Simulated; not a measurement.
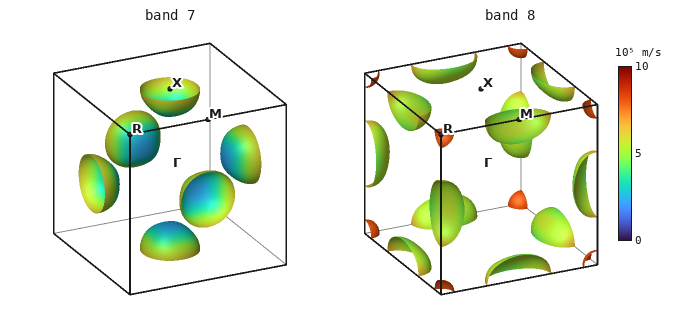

Fermi surface of ScAl (Pm-3m), coloured by the Fermi speed.

Level of theory: DFT PBE, scalar-relativistic, plane waves, PAW; levels and slopes on a dense k mesh at the converged density. No spin polarisation. k mesh for the levels: 34×34×34. The geometry was not relaxed. The cell comes from a database of computed structures, not from a measurement.

**Give the range and mean of the Fermi speed for each band.**

Band 7: 2.4 to 6.0 × 10⁵ m/s over most of the sheet, 4.1 × 10⁵ m/s on average over states. Band 8: 4.6 to 8.1 × 10⁵ m/s over most of the sheet, 5.4 × 10⁵ m/s on average over states.

The run behind this (2 atoms in its input) needed 17 s (wall time) on one thread of Arm Neoverse V2, with a peak memory of 0.52 GiB. The host was shared with other jobs. The program was a development build.
